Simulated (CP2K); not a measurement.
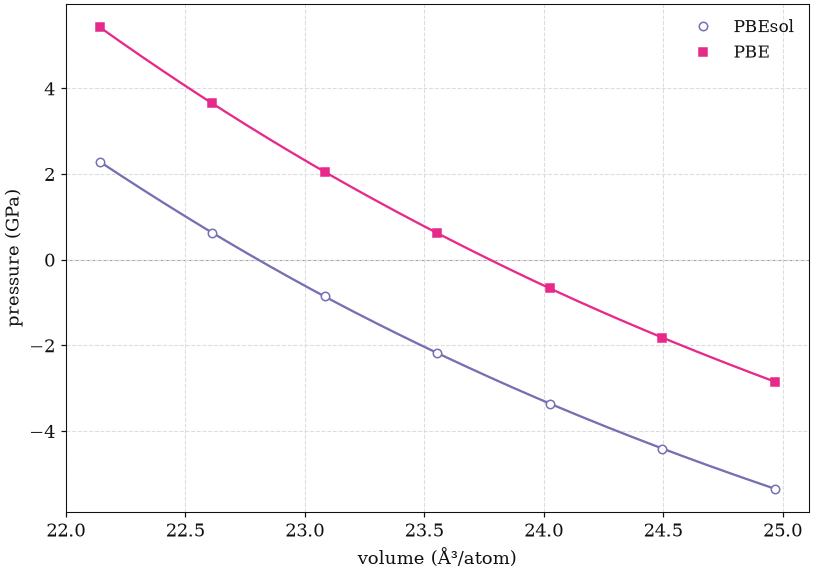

The figure shows the pressure against volume, with one curve for each functional, for CrSBr (space group Pmmn).

Calculation (CP2K 2026.2): DFT in Gaussian orbitals with a plane-wave density, collinear spins; energies at scaled volumes of the given cell, shape and fractions fixed, counted from the fit's minimum, third-order Birch-Murnaghan fit. All runs: collinear spin.

k mesh 8×6×3; occupations Fermi–Dirac; smearing width 0.05 eV; potentials GTH PBE with UZH TZVP basis (short range sets on d metals); density cutoff 6803 eV.

The numbers behind the figure:

PBEsol:
```
volume (Å³/atom)  pressure (GPa)
           22.14            2.29
           22.61            0.63
           23.08           -0.86
           23.55           -2.18
           24.03           -3.36
           24.50           -4.41
           24.97           -5.35
```

PBE:
```
volume (Å³/atom)  pressure (GPa)
           22.14            5.43
           22.61            3.65
           23.08            2.05
           23.55            0.62
           24.03           -0.67
           24.50           -1.82
           24.97           -2.85
```

Limits of the calculation: the atomic fractions, and in a volume scan the shape, are frozen while scaling, which makes layered, chain and framework solids too stiff.

Wall times with 6 atoms in the input: PBEsol equation of state, 4.3 min on 4 threads of AMD EPYC 7R43 (Zen 3); PBE equation of state, 9.9 min on 3 threads of Arm Neoverse N1. The times give a sense of scale, and aren't a controlled comparison. The hosts were shared with other jobs, which can slow a run.
